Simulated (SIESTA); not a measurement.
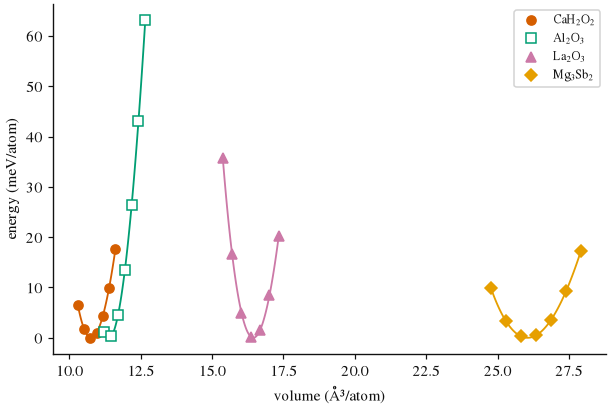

Calculation (SIESTA 5.4.2): DFT in numerical atomic orbitals with pseudopotentials, no spin polarisation; energies at scaled volumes of the given cell, shape and fractions fixed, counted from the fit's minimum, third-order Birch-Murnaghan fit. Level: LDA.

occupations Fermi–Dirac; smearing width 0.05 eV; potentials PseudoDojo 0.4 standard, converted to PSML, two zetas on semicore shells.

Figure. Energy against volume, with one curve for each compound, for Al₂O₃, CaH₂O₂, La₂O₃ and Mg₃Sb₂ (all in space group P-3m1 (No. 164)).

Settings that differ: CaH2O2: k mesh 7×7×4; Al2O3: k mesh 8×8×3; La2O3: k mesh 6×6×4; Mg3Sb2: k mesh 5×5×3.

The fitted equilibrium volumes, smallest first, are CaH₂O₂ 10.767, Al₂O₃ 11.388, La₂O₃ 16.445, Mg₃Sb₂ 26.049 Å³/atom. The fitted bulk moduli, smallest first, are Mg₃Sb₂ 46.2, CaH₂O₂ 95.5, La₂O₃ 146.9, Al₂O₃ 171.2 GPa.

Caveats: mulliken charges of long orbitals; potentials made for another functional (La2O3); the atomic fractions, and in a volume scan the shape, are frozen while scaling, which makes layered, chain and framework solids too stiff.

Cost: 4 timed runs behind this (LDA equation of state; inputs of 5 atoms) needed 18 to 39 min of wall time each, on one thread of Arm Neoverse V1 or Intel Xeon at 2.5 GHz (Skylake/Cascade Lake). The hosts were shared with other jobs.
